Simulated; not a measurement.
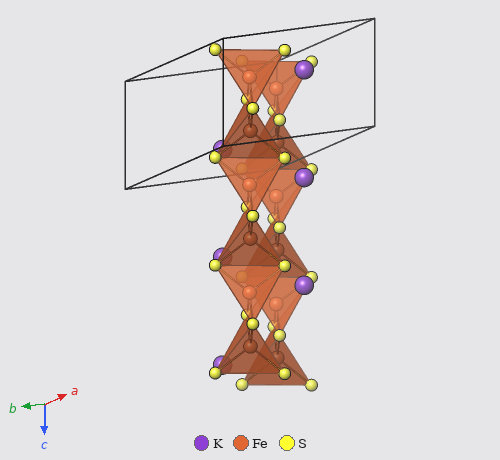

Polyhedra are drawn about Fe (bonds: Fe–S below 2.5 Å); other atoms are plain spheres.

The compound is KFeS2 (space group C2/c, No. 15), taken as the geometry relaxed with DFT PBE, scalar-relativistic, plane waves, PAW.

### What figure surrounds each Fe atom, and what does it share with the other drawn polyhedra?

Fe: FeS4 tetrahedron, sharing edges with two neighbours.

### How do these polyhedra hang together as a whole?

They form chains of edge-sharing tetrahedra along [001]. Their corner atoms also have K as close neighbours (those links are not drawn).

### How far apart are the centres of linked polyhedra?

Centre to centre across a shared edge: 2.69 Å.

Cost: the PBE cell relaxation behind this (8 atoms in its input) took 6.8 min of wall time on 4 threads of Arm Neoverse V2, with a peak memory of 1.9 GiB. The host was shared, and the program was a development build.
